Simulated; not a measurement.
Run report: SiO2, geometry relaxation (part 1 of 2)

- system: SiO2 (C222₁, 12 atoms in the cell)
- method: DFT r2SCAN, scalar-relativistic, plane waves, PAW

The structure derives from a Materials Project entry. The run did not end well. It belongs to a series of runs on one base structure; here: uniaxial strain along a, b, c and atoms relaxed: +1.5 %.

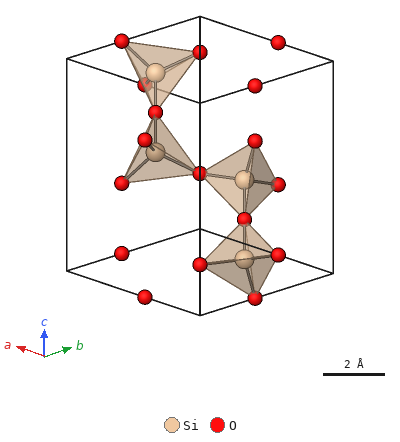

Figure 1. The structure as given in the input (polyhedral view of the cell of the calculation, seen at an oblique angle; polyhedra are completed across the faces of the cell). An atom can appear more than once, as a periodic image.

## The input
```yaml
crystal:
  lattice:
    - [5.1116164794, 0.0, 0.0]
    - [-2.5558082397, 4.3450140533, 0.0]
    - [0.0, 0.0, 8.532958822]
  atoms:
    - { symbol: Si, position: [0.6666666667, 0.3333333333, 0.9370460701] }
    - { symbol: Si, position: [0.6666666667, 0.3333333333, 0.5629539299] }
    - { symbol: Si, position: [0.3333333333, 0.6666666667, 0.0629539299] }
    - { symbol: Si, position: [0.3333333333, 0.6666666667, 0.4370460701] }
    - { symbol: O, position: [0.0, 0.4133082063, 0.0] }
    - { symbol: O, position: [0.4133082063, 0.4133082063, 0.5] }
    - { symbol: O, position: [0.5866917937, 0.0, 0.5] }
    - { symbol: O, position: [0.5866917937, 0.5866917937, 0.0] }
    - { symbol: O, position: [0.0, 0.5866917937, 0.5] }
    - { symbol: O, position: [0.6666666667, 0.3333333333, 0.75] }
    - { symbol: O, position: [0.3333333333, 0.6666666667, 0.25] }
    - { symbol: O, position: [0.4133082063, 0.0, 0.0] }
basis:
  ecutwfc: 500
kpoints:
  mp_grid: { grid: [6, 6, 4] }
hamiltonian:
  xc: r2scan
scf:
  occupations: { method: gaussian, width: 0.02 }
output:
  forces: true
  stress: true
  eigenvalues: true
relax:
  adjacent_minimum: "off"
  f_tol: 0.008
  max_steps: 40
  cell: { stress_tol: 0.015, fix: [a, angles] }
```

Machine: 2 threads of Arm Neoverse V1, 24 GiB of memory available, shared host.

Run as:
```bash
dft run input.yaml --threads 2 --pin off --max-ram 5120MiB --backend cpu --events-out ev --progress --plain --runs-dir out
```

## Output
```
Warning: crystal.symmetry: narrowed to the stabiliser of the fixed cell quantities (relax.cell.fix) — unitary ops 4 → 2. The narrowing is safe, since a smaller group never makes results wrong: the run goes on under it, on as many k-points as the starting group would need, or more. Excluded: 2 operations that would move a fixed cell quantity at a test strain (relax.cell.fix fixes a, alpha, beta, gamma). The cell can leave their symmetry as it relaxes.
Engine: dft, aarch64-unknown-linux-gnu
Pseudopotentials: kind: paw
Pseudopotential: Si, paw, valence charge 4, recommended cutoff 500 eV (meta_gga), Si.paw
Pseudopotential: O, paw, valence charge 6, recommended cutoff 500 eV (meta_gga), O.paw
Functional definition: r2SCAN
  parameter k0 = 0.174
  parameter k1 = 0.065
  parameter a1 = 4.9479
  exchange = r2scan_x(k0 = k0, k1 = k1, a1 = a1)
  correlation = r2scan_c
Crystal: 12 atoms, lattice volume = 189.517 Å³
Basis set: ecut = 500 eV, 4817 PW (Γ), exchange–correlation on 160×160×256 points (64 copies of the dense FFT grid, shifted against one another)
Bands: 44, of which v1, the nominal top of the filled ones, is band 32 counted from 1 (31 counted from 0)
Symmetry: 2 space group operations
k-points: 60 of 144 (time reversal used)
Non-local potential: Si, projectors of the file, l = 0: 2, l = 1: 2, l = 2: 2
Non-local potential: O, projectors of the file, l = 0: 2, l = 1: 2, l = 2: 1
PAW form: soft (Blöchl's): semilocal exchange-correlation on the pseudo side does not see the compensation charge
PAW frozen core: Si, regenerated for the run's functional (the file was generated under x = pbe(κ = 0.804, μ = 0.2195149727645171), c = pbe(β = 0.06672455060314922))
PAW frozen core: O, regenerated for the run's functional (the file was generated under x = pbe(κ = 0.804, μ = 0.2195149727645171), c = pbe(β = 0.06672455060314922))
PAW one-centre angular grid: Si, 302 points (default); XC on 160 Gauss nodes
PAW one-centre angular grid: O, 302 points (default); XC on 160 Gauss nodes
Initial density: superposition of atomic densities (neutral atoms: chi_scale 0, normalization atom), corrected by the library's trained network
Initial wavefunctions: pseudopotential atomic-orbital guess
Functional: x = r2scan, c = r2scan; τ floored in thin density (d = 2e-4 eV/Å³)
SCF iter   1: F=—  HF=-7119.863647 eV  |F-HF|=—  |Δ(HF+E_count)|=         —  Δρ=6.49e-3  dr2=7.81e-2  dr2_τ=1.04e0  ethr=1.77e-3  ⟨swp⟩=7.6  Hψ=14130  notcnv=0  defer=43
preconditioner: auto → Resta (q_TF=auto, 2.277 Å⁻¹)  ε∞=2.5  [insulator: Δε(μ)=6.199 eV  Ē_g=17.726 eV  σ=0.020 eV  W_gap=1.00  n_scr=36 (ndim 8)  ℏωp=21.6 eV  f_vac=0.283  D(μ)=0.00/eV (n_scr^D=0)  ε∞_Penn≈2.5]
SCF iter   2: F=—  HF=-7120.194524 eV  |F-HF|=—  |Δ(HF+E_count)|=   3.31e-1  Δρ=4.21e-3  dr2=2.13e-2  dr2_τ=1.81e-3  ethr=1.22e-4  ⟨swp⟩=3.6  Hψ=6023  notcnv=0  defer=264
SCF iter   3: F=—  HF=-7120.192067 eV  |F-HF|=—  |Δ(HF+E_count)|=   2.46e-3  Δρ=5.52e-4  dr2=5.23e-4  dr2_τ=2.03e-4  ethr=3.34e-5  ⟨swp⟩=2.0  Hψ=4273  notcnv=0  defer=264
SCF iter   4: F=—  HF=-7120.192115 eV  |F-HF|=—  |Δ(HF+E_count)|=   4.81e-5  Δρ=1.89e-4  dr2=3.54e-5  dr2_τ=5.13e-6  ethr=8.17e-7  ⟨swp⟩=2.1  Hψ=4256  notcnv=0  defer=264
SCF iter   5: F=—  HF=-7120.192267 eV  |F-HF|=—  |Δ(HF+E_count)|=   1.51e-4  Δρ=7.24e-5  dr2=6.54e-6  dr2_τ=1.10e-6  ethr=5.53e-8  ⟨swp⟩=2.0  Hψ=4153  notcnv=0  defer=264
SCF iter   6: F=—  HF=-7120.192267 eV  |F-HF|=—  |Δ(HF+E_count)|=   9.75e-7  Δρ=2.61e-5  dr2=1.25e-6  dr2_τ=3.39e-8  ethr=1.02e-8  ⟨swp⟩=2.0  Hψ=3791  notcnv=0  defer=264
SCF iter   7: F=-7120.192268 eV  HF=-7120.192268 eV  |F-HF|=4.75e-10  |Δ(HF+E_count)|=   2.13e-7  Δρ=5.34e-6  dr2=4.58e-8  dr2_τ=3.29e-9  ethr=1.56e-10  ⟨swp⟩=11.6  Hψ=15070  notcnv=0
SCF 1 converged in 7 iterations: F = -7120.192268 eV  dr2 = 4.58e-8
  greatest PAW one-centre occupation: 0.870 electrons in one spin orbital (limit 2), on the O atom at site 11 (counted from 0), in its partial waves of l = 0
relax step   1: F+E_penalty+E_count = -7120.19226769 eV  Δ(F+E_penalty+E_count) = +0.000e0 eV  max|allowed force component| = 4.122e-1 eV/Å  Δτ_max = 0.0000 Å  P = -1.118 GPa  Ω = 189.517 Å³  fix = [a, alpha, beta, gamma]  reactions: a -4.364 GPa; gamma -0.042 GPa/rad  (7 SCF iters, dr2 threshold 1.00e-7 eV, accepted)
Crystal: 12 atoms, lattice volume = 189.506 Å³
Basis set: ecut = 500 eV, 4813 PW (Γ), exchange–correlation on 160×160×256 points (64 copies of the dense FFT grid, shifted against one another)
Initial density: handed on by an earlier stage of this run
Initial wavefunctions: those handed on with the density
iter 1 solved again at ethr=3.02e-6 eV; its pass at ethr=3.10e-3 eV (dr2=1.93e-3 eV) is discarded
SCF iter   1: F=—  HF=-7120.207002 eV  |F-HF|=—  |Δ(HF+E_count)|=         —  Δρ=1.22e-3  dr2=1.86e-3  dr2_τ=1.26e-2  ethr=3.02e-6  ⟨swp⟩=3.4  Hψ=11680  notcnv=0
preconditioner: auto → Resta (q_TF=auto, 2.277 Å⁻¹)  ε∞=2.5  [insulator: Δε(μ)=6.148 eV  Ē_g=17.653 eV  σ=0.020 eV  W_gap=1.00  n_scr=36 (ndim 8)  ℏωp=21.6 eV  f_vac=0.285  D(μ)=0.00/eV (n_scr^D=0)  ε∞_Penn≈2.5]
SCF iter   2: F=—  HF=-7120.207005 eV  |F-HF|=—  |Δ(HF+E_count)|=   2.36e-6  Δρ=6.10e-4  dr2=5.08e-4  dr2_τ=3.03e-5  ethr=2.91e-6  ⟨swp⟩=2.8  Hψ=5214  notcnv=0
SCF iter   3: F=—  HF=-7120.207089 eV  |F-HF|=—  |Δ(HF+E_count)|=   8.44e-5  Δρ=2.36e-4  dr2=6.44e-5  dr2_τ=1.37e-5  ethr=7.94e-7  ⟨swp⟩=2.0  Hψ=4088  notcnv=0
SCF iter   4: F=—  HF=-7120.207085 eV  |F-HF|=—  |Δ(HF+E_count)|=   4.27e-6  Δρ=6.11e-5  dr2=4.13e-6  dr2_τ=2.98e-7  ethr=1.01e-7  ⟨swp⟩=2.0  Hψ=4053  notcnv=0
SCF iter   5: F=-7120.207088 eV  HF=-7120.207088 eV  |F-HF|=1.42e-7  |Δ(HF+E_count)|=   3.57e-6  Δρ=1.97e-5  dr2=6.24e-7  dr2_τ=7.97e-8  ethr=1.87e-9  ⟨swp⟩=8.5  Hψ=14575  notcnv=0
SCF 2 converged in 5 iterations: F = -7120.207088 eV  dr2 = 6.24e-7
[... from here on the iterations of each SCF are left out, up to the last one ...]
relax step   2: F+E_penalty+E_count = -7120.20708830 eV  Δ(F+E_penalty+E_count) = -1.482e-2 eV  max|allowed force component| = 2.450e-1 eV/Å  Δτ_max = 0.0072 Å  P = -0.984 GPa  Ω = 189.506 Å³  energy of the carried Pulay correction = +3.531e-6 eV  fix = [a, alpha, beta, gamma]  reactions: a -3.499 GPa; gamma +0.012 GPa/rad  (5 SCF iters, dr2 threshold 1.20e-6 eV, accepted)
Crystal: 12 atoms, lattice volume = 192.104 Å³
Basis set: ecut = 500 eV, 4879 PW (Γ), exchange–correlation on 160×160×256 points (64 copies of the dense FFT grid, shifted against one another)
preconditioner: auto → Resta (q_TF=auto, 2.272 Å⁻¹)  ε∞=2.5  [insulator: Δε(μ)=6.107 eV  Ē_g=17.623 eV  σ=0.020 eV  W_gap=1.00  n_scr=36 (ndim 8)  ℏωp=21.4 eV  f_vac=0.297  D(μ)=0.00/eV (n_scr^D=0)  ε∞_Penn≈2.5]
SCF 3 converged in 7 iterations: F = -7120.220120 eV  dr2 = 5.62e-7
relax step   3: F+E_penalty+E_count = -7120.22012036 eV  Δ(F+E_penalty+E_count) = -1.303e-2 eV  max|allowed force component| = 2.625e-2 eV/Å  Δτ_max = 0.0654 Å  P = -0.275 GPa  Ω = 192.104 Å³  energy of the carried Pulay correction = -8.300e-4 eV  fix = [a, alpha, beta, gamma]  reactions: a -0.632 GPa; gamma -0.354 GPa/rad  (7 SCF iters, dr2 threshold 1.20e-6 eV, accepted)
Crystal: 12 atoms, lattice volume = 191.177 Å³
Basis set: ecut = 500 eV, 4853 PW (Γ), exchange–correlation on 160×160×256 points (64 copies of the dense FFT grid, shifted against one another)
preconditioner: auto → Resta (q_TF=auto, 2.273 Å⁻¹)  ε∞=2.5  [insulator: Δε(μ)=6.181 eV  Ē_g=17.703 eV  σ=0.020 eV  W_gap=1.00  n_scr=36 (ndim 8)  ℏωp=21.5 eV  f_vac=0.292  D(μ)=0.00/eV (n_scr^D=0)  ε∞_Penn≈2.5]
SCF 4 converged in 7 iterations: F = -7120.222368 eV  dr2 = 3.62e-8
relax step   4: F+E_penalty+E_count = -7120.22236765 eV  Δ(F+E_penalty+E_count) = -2.247e-3 eV  max|allowed force component| = 4.110e-2 eV/Å  Δτ_max = 0.0160 Å  P = -0.212 GPa  Ω = 191.177 Å³  energy of the carried Pulay correction = -5.339e-4 eV  fix = [a, alpha, beta, gamma]  reactions: a -0.877 GPa; gamma -0.319 GPa/rad  (7 SCF iters, dr2 threshold 2.74e-7 eV, accepted)
Crystal: 12 atoms, lattice volume = 191.004 Å³
Basis set: ecut = 500 eV, 4845 PW (Γ), exchange–correlation on 160×160×256 points (64 copies of the dense FFT grid, shifted against one another)
preconditioner: auto → Resta (q_TF=auto, 2.274 Å⁻¹)  ε∞=2.5  [insulator: Δε(μ)=6.156 eV  Ē_g=17.678 eV  σ=0.020 eV  W_gap=1.00  n_scr=36 (ndim 8)  ℏωp=21.5 eV  f_vac=0.292  D(μ)=0.00/eV (n_scr^D=0)  ε∞_Penn≈2.5]
SCF 5 converged in 7 iterations: F = -7120.223477 eV  dr2 = 1.34e-7
relax step   5: F+E_penalty+E_count = -7120.22347710 eV  Δ(F+E_penalty+E_count) = -1.109e-3 eV  max|allowed force component| = 2.744e-3 eV/Å  Δτ_max = 0.0390 Å  P = -0.342 GPa  Ω = 191.004 Å³  energy of the carried Pulay correction = -4.784e-4 eV  fix = [a, alpha, beta, gamma]  reactions: a -1.020 GPa; gamma -0.199 GPa/rad  (7 SCF iters, dr2 threshold 1.61e-7 eV, accepted)
Crystal: 12 atoms, lattice volume = 190.341 Å³
Basis set: ecut = 500 eV, 4837 PW (Γ), exchange–correlation on 160×160×256 points (64 copies of the dense FFT grid, shifted against one another)
preconditioner: auto → Resta (q_TF=auto, 2.275 Å⁻¹)  ε∞=2.5  [insulator: Δε(μ)=5.928 eV  Ē_g=17.502 eV  σ=0.020 eV  W_gap=1.00  n_scr=36 (ndim 8)  ℏωp=21.5 eV  f_vac=0.287  D(μ)=0.00/eV (n_scr^D=0)  ε∞_Penn≈2.5]
SCF 6 converged in 12 iterations: F = -7120.221019 eV  dr2 = 6.00e-12
relax step   6: F+E_penalty+E_count = -7120.22101888 eV  Δ(F+E_penalty+E_count) = +2.458e-3 eV  max|allowed force component| = 1.686e-1 eV/Å  Δτ_max = 0.1952 Å  P = -1.630 GPa  Ω = 190.341 Å³  energy of the carried Pulay correction = -2.655e-4 eV  fix = [a, alpha, beta, gamma]  (12 SCF iters, rejected (line search))
Crystal: 12 atoms, lattice volume = 190.680 Å³
Basis set: ecut = 500 eV, 4841 PW (Γ), exchange–correlation on 160×160×256 points (64 copies of the dense FFT grid, shifted against one another)
preconditioner: auto → Resta (q_TF=auto, 2.274 Å⁻¹)  ε∞=2.5  [insulator: Δε(μ)=6.088 eV  Ē_g=17.624 eV  σ=0.020 eV  W_gap=1.00  n_scr=36 (ndim 8)  ℏωp=21.5 eV  f_vac=0.289  D(μ)=0.00/eV (n_scr^D=0)  ε∞_Penn≈2.5]
SCF 7 converged in 12 iterations: F = -7120.224936 eV  dr2 = 1.55e-12
relax step   7: F+E_penalty+E_count = -7120.22493569 eV  Δ(F+E_penalty+E_count) = -1.459e-3 eV  max|allowed force component| = 5.624e-2 eV/Å  Δτ_max = 0.0586 Å  P = -0.298 GPa  Ω = 190.680 Å³  energy of the carried Pulay correction = -3.744e-4 eV  fix = [a, alpha, beta, gamma]  reactions: a -0.981 GPa; gamma -0.104 GPa/rad  (12 SCF iters, accepted)
Crystal: 12 atoms, lattice volume = 190.571 Å³
preconditioner: auto → Resta (q_TF=auto, 2.275 Å⁻¹)  ε∞=2.5  [insulator: Δε(μ)=6.127 eV  Ē_g=17.659 eV  σ=0.020 eV  W_gap=1.00  n_scr=36 (ndim 8)  ℏωp=21.5 eV  f_vac=0.290  D(μ)=0.00/eV (n_scr^D=0)  ε∞_Penn≈2.5]
SCF 8 converged in 8 iterations: F = -7120.226865 eV  dr2 = 9.10e-9
relax step   8: F+E_penalty+E_count = -7120.22686504 eV  Δ(F+E_penalty+E_count) = -1.929e-3 eV  max|allowed force component| = 5.882e-2 eV/Å  Δτ_max = 0.0621 Å  P = -0.547 GPa  Ω = 190.571 Å³  energy of the carried Pulay correction = -3.394e-4 eV  fix = [a, alpha, beta, gamma]  reactions: a -1.241 GPa; gamma +0.108 GPa/rad  (8 SCF iters, dr2 threshold 1.98e-7 eV, accepted)
Crystal: 12 atoms, lattice volume = 190.077 Å³
Basis set: ecut = 500 eV, 4821 PW (Γ), exchange–correlation on 160×160×256 points (64 copies of the dense FFT grid, shifted against one another)
preconditioner: auto → Resta (q_TF=auto, 2.276 Å⁻¹)  ε∞=2.5  [insulator: Δε(μ)=5.986 eV  Ē_g=17.556 eV  σ=0.020 eV  W_gap=1.00  n_scr=36 (ndim 8)  ℏωp=21.5 eV  f_vac=0.287  D(μ)=0.00/eV (n_scr^D=0)  ε∞_Penn≈2.5]
SCF 9 converged in 8 iterations: F = -7120.228001 eV  dr2 = 7.84e-8
relax step   9: F+E_penalty+E_count = -7120.22800052 eV  Δ(F+E_penalty+E_count) = -1.135e-3 eV  max|allowed force component| = 1.039e-1 eV/Å  Δτ_max = 0.1472 Å  P = -1.405 GPa  Ω = 190.077 Å³  energy of the carried Pulay correction = -1.804e-4 eV  fix = [a, alpha, beta, gamma]  reactions: a -2.351 GPa; gamma +0.839 GPa/rad  (8 SCF iters, dr2 threshold 2.71e-7 eV, accepted)
Crystal: 12 atoms, lattice volume = 189.891 Å³
Basis set: ecut = 500 eV, 4797 PW (Γ), exchange–correlation on 160×160×256 points (64 copies of the dense FFT grid, shifted against one another)
preconditioner: auto → Resta (q_TF=auto, 2.276 Å⁻¹)  ε∞=2.5  [insulator: Δε(μ)=6.148 eV  Ē_g=17.692 eV  σ=0.020 eV  W_gap=1.00  n_scr=36 (ndim 8)  ℏωp=21.6 eV  f_vac=0.287  D(μ)=0.00/eV (n_scr^D=0)  ε∞_Penn≈2.5]
SCF 10 converged in 6 iterations: F = -7120.232623 eV  dr2 = 7.32e-7
relax step  10: F+E_penalty+E_count = -7120.23262316 eV  Δ(F+E_penalty+E_count) = -4.623e-3 eV  max|allowed force component| = 8.697e-2 eV/Å  Δτ_max = 0.0233 Å  P = -0.442 GPa  Ω = 189.891 Å³  energy of the carried Pulay correction = -1.205e-4 eV  fix = [a, alpha, beta, gamma]  reactions: a -1.397 GPa; gamma +0.342 GPa/rad  (6 SCF iters, dr2 threshold 1.20e-6 eV, accepted)
Crystal: 12 atoms, lattice volume = 189.673 Å³
Basis set: ecut = 500 eV, 4801 PW (Γ), exchange–correlation on 160×160×256 points (64 copies of the dense FFT grid, shifted against one another)
iter 1 solved again at ethr=1.35e-4 eV; its pass at ethr=3.10e-3 eV (dr2=8.66e-2 eV) is discarded
SCF iter   1: F=—  HF=-7120.234789 eV  |F-HF|=—  |Δ(HF+E_count)|=         —  Δρ=8.54e-3  dr2=8.91e-2  dr2_τ=1.22e0  ethr=1.35e-4  ⟨swp⟩=2.6  Hψ=12932  notcnv=0
preconditioner: auto → Resta (q_TF=auto, 2.276 Å⁻¹)  ε∞=2.5  [insulator: Δε(μ)=6.112 eV  Ē_g=17.674 eV  σ=0.020 eV  W_gap=1.00  n_scr=36 (ndim 8)  ℏωp=21.6 eV  f_vac=0.287  D(μ)=0.00/eV (n_scr^D=0)  ε∞_Penn≈2.5]
SCF iter   2: F=—  HF=-7120.238068 eV  |F-HF|=—  |Δ(HF+E_count)|=   3.28e-3  Δρ=4.74e-3  dr2=2.56e-2  dr2_τ=1.89e-3  ethr=1.35e-4  ⟨swp⟩=3.1  Hψ=5901  notcnv=0
SCF iter   3: F=—  HF=-7120.236466 eV  |F-HF|=—  |Δ(HF+E_count)|=   1.60e-3  Δρ=1.88e-3  dr2=4.00e-3  dr2_τ=7.21e-4  ethr=4.01e-5  ⟨swp⟩=3.1  Hψ=5462  notcnv=0
SCF iter   4: F=—  HF=-7120.235787 eV  |F-HF|=—  |Δ(HF+E_count)|=   6.79e-4  Δρ=5.94e-4  dr2=2.71e-4  dr2_τ=2.70e-5  ethr=6.25e-6  ⟨swp⟩=2.0  Hψ=4819  notcnv=0
SCF iter   5: F=—  HF=-7120.236133 eV  |F-HF|=—  |Δ(HF+E_count)|=   3.46e-4  Δρ=1.52e-4  dr2=2.84e-5  dr2_τ=5.60e-6  ethr=4.23e-7  ⟨swp⟩=2.0  Hψ=5082  notcnv=0
SCF iter   6: F=—  HF=-7120.236134 eV  |F-HF|=—  |Δ(HF+E_count)|=   4.40e-7  Δρ=4.89e-5  dr2=2.96e-6  dr2_τ=3.95e-7  ethr=4.44e-8  ⟨swp⟩=2.0  Hψ=4080  notcnv=0
SCF iter   7: F=-7120.236134 eV  HF=-7120.236134 eV  |F-HF|=4.28e-7  |Δ(HF+E_count)|=   2.65e-9  Δρ=1.39e-5  dr2=2.74e-7  dr2_τ=3.02e-8  ethr=7.39e-10  ⟨swp⟩=7.9  Hψ=13640  notcnv=0
SCF 11 converged in 7 iterations: F = -7120.236134 eV  dr2 = 2.74e-7
relax step  11: F+E_penalty+E_count = -7120.23613405 eV  Δ(F+E_penalty+E_count) = -3.511e-3 eV  max|allowed force component| = 6.084e-3 eV/Å  Δτ_max = 0.0757 Å  P = -0.444 GPa  Ω = 189.673 Å³  energy of the carried Pulay correction = -5.030e-5 eV  fix = [a, alpha, beta, gamma]  reactions: a -1.312 GPa; gamma +0.294 GPa/rad  (7 SCF iters, dr2 threshold 4.73e-7 eV, accepted)
Crystal: 12 atoms, lattice volume = 188.887 Å³
Basis set: ecut = 500 eV, 4783 PW (Γ), exchange–correlation on 160×160×256 points (64 copies of the dense FFT grid, shifted against one another)
iter 1 solved again at ethr=1.11e-3 eV; its pass at ethr=3.10e-3 eV (dr2=7.11e-1 eV) is discarded
SCF iter   1: F=—  HF=-7120.293286 eV  |F-HF|=—  |Δ(HF+E_count)|=         —  Δρ=2.31e-2  dr2=7.10e-1  dr2_τ=7.83e0  ethr=1.11e-3  ⟨swp⟩=1.9  Hψ=14861  notcnv=0
preconditioner: auto → Resta (q_TF=auto, 2.278 Å⁻¹)  ε∞=2.5  [insulator: Δε(μ)=5.969 eV  Ē_g=17.533 eV  σ=0.020 eV  W_gap=1.00  n_scr=36 (ndim 8)  ℏωp=21.6 eV  f_vac=0.282  D(μ)=0.00/eV (n_scr^D=0)  ε∞_Penn≈2.5]
SCF iter   2: F=—  HF=-7120.236694 eV  |F-HF|=—  |Δ(HF+E_count)|=   5.66e-2  Δρ=1.18e-2  dr2=1.47e-1  dr2_τ=1.49e-2  ethr=1.11e-3  ⟨swp⟩=3.1  Hψ=5856  notcnv=0
SCF iter   3: F=—  HF=-7120.237300 eV  |F-HF|=—  |Δ(HF+E_count)|=   6.06e-4  Δρ=4.17e-3  dr2=2.01e-2  dr2_τ=3.63e-3  ethr=2.29e-4  ⟨swp⟩=3.1  Hψ=5219  notcnv=0  defer=8
SCF iter   4: F=—  HF=-7120.235700 eV  |F-HF|=—  |Δ(HF+E_count)|=   1.60e-3  Δρ=1.31e-3  dr2=1.39e-3  dr2_τ=9.92e-5  ethr=3.15e-5  ⟨swp⟩=2.9  Hψ=4972  notcnv=0  defer=16
SCF iter   5: F=—  HF=-7120.236864 eV  |F-HF|=—  |Δ(HF+E_count)|=   1.16e-3  Δρ=2.10e-4  dr2=4.99e-5  dr2_τ=1.11e-5  ethr=2.17e-6  ⟨swp⟩=2.0  Hψ=5055  notcnv=0  defer=65
SCF iter   6: F=—  HF=-7120.236908 eV  |F-HF|=—  |Δ(HF+E_count)|=   4.47e-5  Δρ=1.08e-4  dr2=1.51e-5  dr2_τ=2.41e-6  ethr=7.80e-8  ⟨swp⟩=2.0  Hψ=4495  notcnv=0  defer=65
SCF iter   7: F=—  HF=-7120.236906 eV  |F-HF|=—  |Δ(HF+E_count)|=   2.06e-6  Δρ=2.79e-5  dr2=1.42e-6  dr2_τ=1.34e-7  ethr=2.35e-8  ⟨swp⟩=2.0  Hψ=4294  notcnv=0  defer=65
```

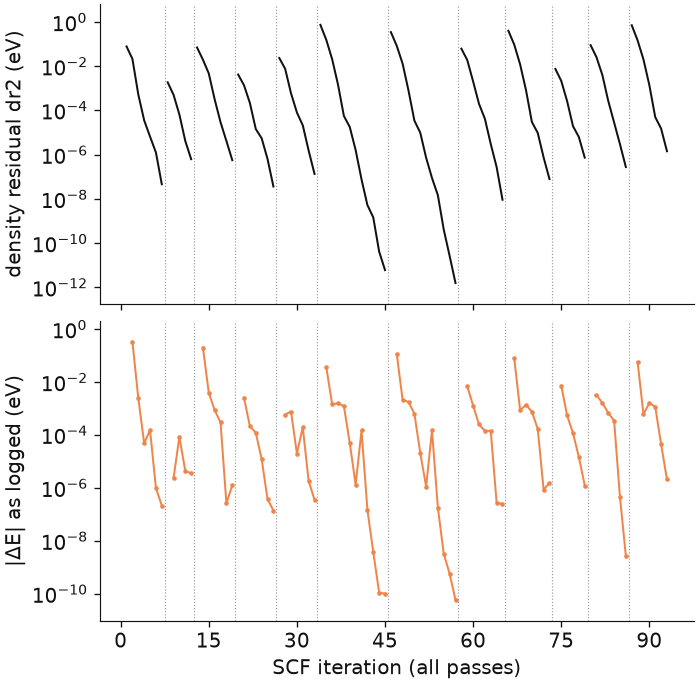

Figure 2. Convergence of the self-consistent field: density residual dr2 and size of the energy change against the SCF iteration. Dotted lines part the SCF passes that the log prints in full.

Run time: the r2SCAN cell relaxation behind this (12 atoms in its input) was stopped at its time limit after 11 min of wall time on 2 threads of Arm Neoverse V1. The machine was shared, and the program was a development build.
